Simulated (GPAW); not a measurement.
System: NaCl (space group Pm-3m).

Computed with GPAW 26.7.0: PAW DFT in plane waves, on a grid or in atomic orbitals, no spin polarisation; energies at scaled volumes of the given cell, shape and fractions fixed, counted from the fit's minimum, third-order Birch-Murnaghan fit. All runs: no spin polarisation.

| setting | value |
| --- | --- |
| k mesh | 8×8×8 |
| occupations | Fermi–Dirac |
| smearing width | 0.05 eV |
| wave cutoff | 800 eV |

Settings that differ: r2SCAN: potentials GPAW-PAW-data-sets-(gpaw-data-1.2.1); PBE: potentials GPAW-PAW-data-sets-(gpaw-data-1.2.1); PBEsol: potentials PAW-data-sets-made-by gpaw-setup-for-the-functional.

Describe the result: the pressure against volume, with one curve for each functional. The cases: r2SCAN; PBE; PBEsol.

The fitted equilibrium volumes, smallest first, are PBEsol 20.497, r2SCAN 20.765, PBE 21.598 Å³/atom. The fitted bulk moduli, smallest first, are PBE 25.4, PBEsol 28.5, r2SCAN 29.5 GPa. For r2SCAN, the pressure falls from 0.85 GPa at volume 20.19 Å³/atom to −2.22 GPa at 22.77 Å³/atom, and changes sign near 20.75 Å³/atom. For PBE, the pressure falls from 1.98 GPa at volume 20.19 Å³/atom to −1.21 GPa at 22.77 Å³/atom, and changes sign near 21.58 Å³/atom.

r2SCAN:
| volume (Å³/atom) | pressure (GPa) |
| --- | --- |
| 20.19 | 0.85 |
| 20.62 | 0.18 |
| 21.05 | −0.42 |
| 21.48 | −0.96 |
| 21.91 | −1.43 |
| 22.34 | −1.85 |
| 22.77 | −2.22 |

PBE:
| volume (Å³/atom) | pressure (GPa) |
| --- | --- |
| 20.19 | 1.98 |
| 20.62 | 1.29 |
| 21.05 | 0.67 |
| 21.48 | 0.12 |
| 21.91 | −0.37 |
| 22.34 | −0.81 |
| 22.77 | −1.21 |

PBEsol:
| volume (Å³/atom) | pressure (GPa) |
| --- | --- |
| 20.19 | 0.43 |
| 20.62 | −0.19 |
| 21.05 | −0.73 |
| 21.48 | −1.22 |
| 21.91 | −1.65 |
| 22.34 | −2.03 |
| 22.77 | −2.36 |

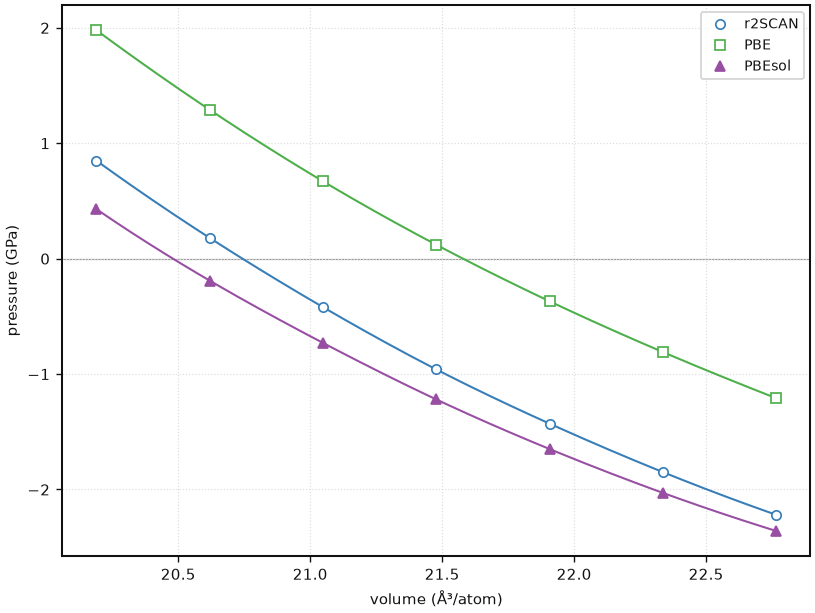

Limits of the calculation: the fit and the printed pressures may not fully agree, or the minimum may lie near the end of the range (r2SCAN).

Wall time of the runs with 2 atoms in the input: PBEsol equation of state, 63 s on one thread of Intel Xeon 6975P-C (Granite Rapids); PBE equation of state, 69 s on one thread of Intel Xeon 6975P-C (Granite Rapids); r2SCAN equation of state, 6.7 min on one thread of Arm Neoverse V2. This isn't a like-for-like benchmark. The hosts were shared with other jobs.
